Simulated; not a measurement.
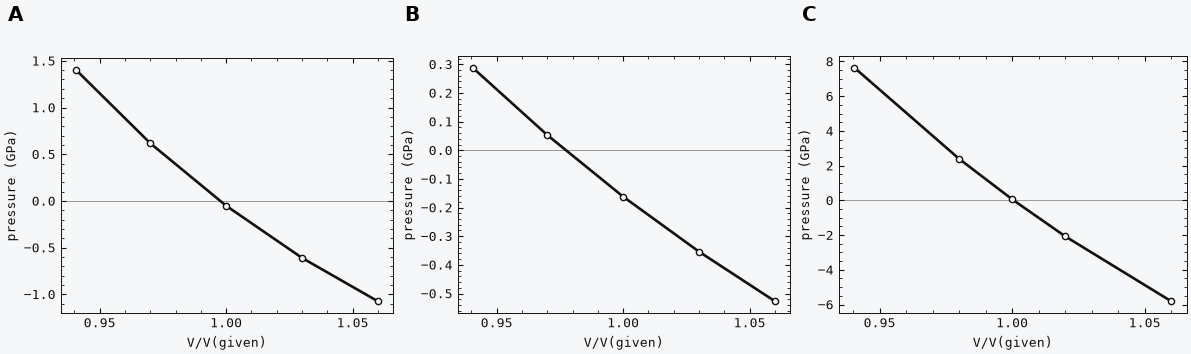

Each panel shows the pressure against V/V(given) for one of these solids: Ba, Cmcm (No. 63), 67.7 Å³/atom; RbCl, Pm-3m (No. 221), 30.5 Å³/atom; Ti, Im-3m (No. 229), 17.2 Å³/atom.

Method: periodic Kohn-Sham DFT of a crystal at fixed atoms, scaled to the stated factor times the given cell; pressure positive in compression. Level: r2SCAN.

Q: Match the panels to the solids.

A: A is RbCl (pressure from −1.075 GPa to 1.406 GPa); B is Ba (pressure from −0.527 GPa to 0.288 GPa); C is Ti (pressure from −5.8 GPa to 7.6 GPa).

For Ba, limits of the calculation: no spin-orbit coupling on heavy atoms; the atomic fractions, and in a volume scan the shape, are frozen while scaling, which makes layered, chain and framework solids too stiff.

For RbCl, limits of the calculation: PAW files made with PBE.

For Ti, limits of the calculation: PAW files made with PBE.

Time and hardware: 15 timed runs behind this took 3.9 to 22 s of wall time each (median 5.2 s), on one thread of Arm Neoverse V2 (where recorded). Some hosts were shared, and the program was a development build.
